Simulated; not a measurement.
## Electronic structure of TiN in real space

Input

```
crystal:
  lattice:
    - [0.0, 2.122, 2.122]
    - [2.122, 0.0, 2.122]
    - [2.122, 2.122, 0.0]
  atoms:
    - { symbol: Ti, position: [0.0, 0.0, 0.0] }
    - { symbol: "N", position: [0.5, 0.5, 0.5] }
scf:
  occupations: { method: gaussian, width: 0.1 }
output:
  forces: true
  stress: true
  eigenvalues: true
  write_density: true
  write_potential: true
  elf: true
  volumetric_format: npy
hamiltonian:
  xc: pbe
kpoints:
  mp_grid: { grid: [16, 16, 16] }
basis:
  ecutwfc: 560
relax:
  f_tol: 0.002
  max_steps: 60
  cell: { stress_tol: 0.03 }
```

Launched as:

```sh
dft run input.yaml --threads 8 --pin off --max-ram 20480MiB --backend cpu --events-out ev --progress --plain --runs-dir out
```

Below, planes, directions and counts refer to the conventional cell (a = 4.25 Å, b = 4.25 Å, c = 4.25 Å, α = 90.00°, β = 90.00°, γ = 90.00°).

The fields are those of the run's last geometry, not of the input's.

Space group Fm-3m; computed without spin polarisation.

Level of theory: DFT PBE, scalar-relativistic, plane waves, PAW.

Core electrons are frozen (PAW), and the valence fields are smoothed inside the atomic spheres.

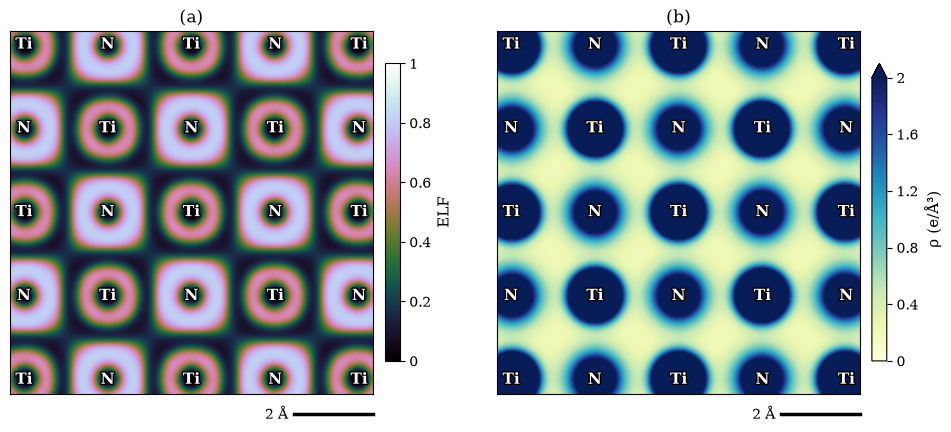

Figure 1. (a) ELF; (b) valence pseudo-density on the (010) plane of the conventional cell.

**What does the map show?**

The section cuts through Ti and N sites. Ti–N (2.12 Å): ρ is about 0.5 e/Å³ halfway; the ELF peaks at about 0.80 in the valence shell of N, 0.7 Å from its nucleus, and is about 0.20 at the midpoint (no shared electron pair shows on this line). Between the atoms the lowest density in this plane is 0.2 e/Å³. The features right at Ti lie inside the PAW spheres, where the map follows smoothed inner orbitals and isn't to be read closely.

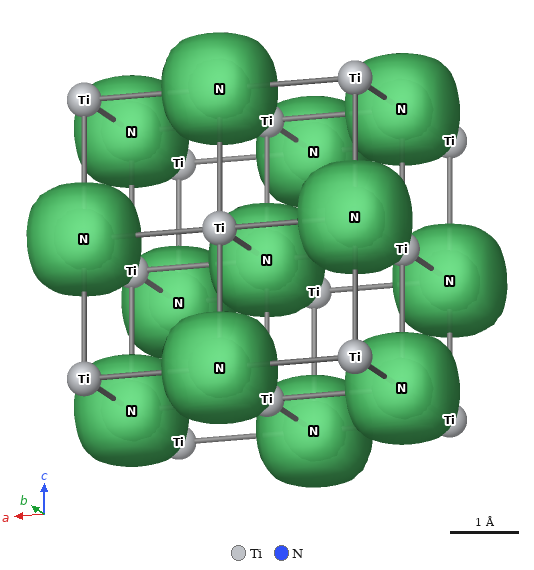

Figure 2. Isosurface of the electron localisation function at 0.7 (green), seen at an oblique angle. Only the valence region is drawn (cores and ρ < 0.01 e/Å³ removed). Sticks mark near contacts.

**Where are the electrons localised?**

The ELF exceeds this value in four regions wrapped around N (the valence shell of each), counted in one cell of 8 atoms. Regions shared between cells count once.

**Does the calculation make it a metal, or give it a gap?**

It has no gap at the Fermi level in this calculation; for some compounds with open d or f shells that is a failure of the functional, or of the magnetic order tried, and not a property.

The PBE cell relaxation behind this (2 atoms in its input) took 2.1 s (wall time) on 8 threads of Arm Neoverse V2, with a peak memory of 0.4 GiB. The host was shared with other jobs. The program was a development build.
